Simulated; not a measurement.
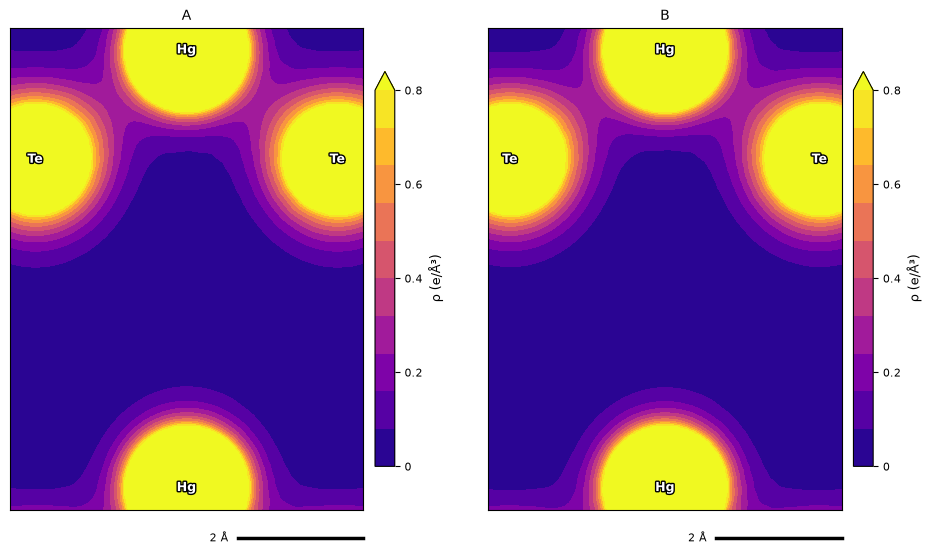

HgTe. The valence pseudo-density of two cells that differ in size and shape, on the (011̄) plane of each (indices in the axes of the calculation cell), at one length scale and on one colour scale: B has 42.5 Å³ an atom and A 40.5.

Level of theory: DFT PBE, scalar-relativistic, plane waves, PAW.

The larger cell:

```
CELL_PARAMETERS angstrom
0.00000 3.49104 3.49104
3.49104 0.00000 3.49104
3.49104 3.49104 0.00000
ATOMIC_POSITIONS crystal
Hg 0.00000 0.00000 0.00000
Te 0.75000 0.75000 0.75000
```

The smaller cell: a = 4.821 Å, b = 4.821 Å, c = 4.937 Å, α = 59.20°, β = 59.20°, γ = 61.60°.

What changes from the larger cell to the smaller?

Answer. From the larger cell to the smaller, Hg–Te goes from 3.02 to 2.98 Å, and the density at its midpoint from 0.27 to 0.29 e/Å³; the pressure goes from −3.4 to −2.6 GPa.

Time and hardware: of two timed runs behind this (PBE single point; inputs of 2 atoms), the shorter took 4.3 s of wall time and the longer 9.6 s, on 2 threads of AMD EPYC 9R45 (Zen 5). The hosts were shared, so the times are rough. The program was a development build.
